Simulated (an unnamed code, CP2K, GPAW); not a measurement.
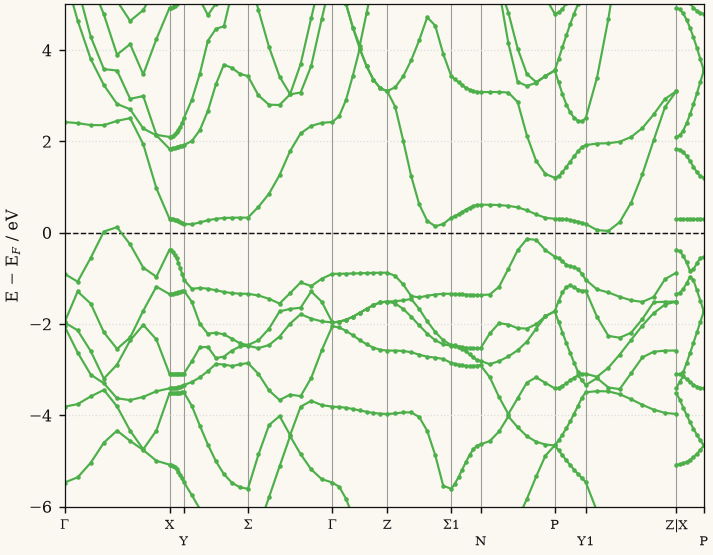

Band structure. Energies are counted from the Fermi level.

Which of these calculations gave it?
A. bcc Sb, space group Im-3m, 1 atom in the primitive cell (cubic a = 3.743 Å); BLYP
B. MnO2, space group R-3m, 3 atoms in the primitive cell (a = 2.857 Å, c = 13.752 Å (hexagonal axes)); PBEsol
C. RuAl2, space group I4/mmm (No. 139), 3 atoms in the primitive cell (a = 3.121 Å, c = 8.444 Å (tetragonal axes)); LDA

Answer. C. A metal: bands cross the Fermi level along this path. At Y1 the nearest levels lie 1.03 eV below and 0.19 eV above the Fermi level. A body-centred tetragonal lattice: the path Γ–X–Y–Σ–Γ–Z–Σ1–N–P–Y1–Z|X–P runs through the special points of its Brillouin zone.

Computed with CP2K: LDA, GTH_POTENTIALS Ru GTH-PADE-q16, Al GTH-PADE-q3; TZVP-MOLOPT-PBE-GTH basis, no spin polarisation, no spin-orbit coupling, 12×12×12 k mesh, Fermi-Dirac smearing of 0.05 eV.

The basis of atomic orbitals isn't converged, which shifts gaps and empty levels. The cell is at −6 GPa in this functional. The cell comes from a database of computed structures, and whether it is the stable form of this composition wasn't checked. Bands are joined in order of energy, so crossings between the computed points show as kinks or gaps. In reduced coordinates of the cell that was run, X is (−0.5, 0.5, 0), Y is (−0.5, 0.5, −0.068), Σ is (−0.284, 0.284, −0.284), Z is (0.5, 0.5, −0.5), Σ1 is (0.284, 0.716, −0.716), N is (0, 0.5, −0.5), P is (−0.25, 0.75, −0.25) and Y1 is (0.068, 0.932, −0.5).

Wall-clock times: PBEsol band structure in the unnamed code (3 atoms), 29 s on 4 threads of Arm Neoverse V1. Time covers all that its run computed. The hosts were shared with other jobs. One program was a development build of the unnamed code.
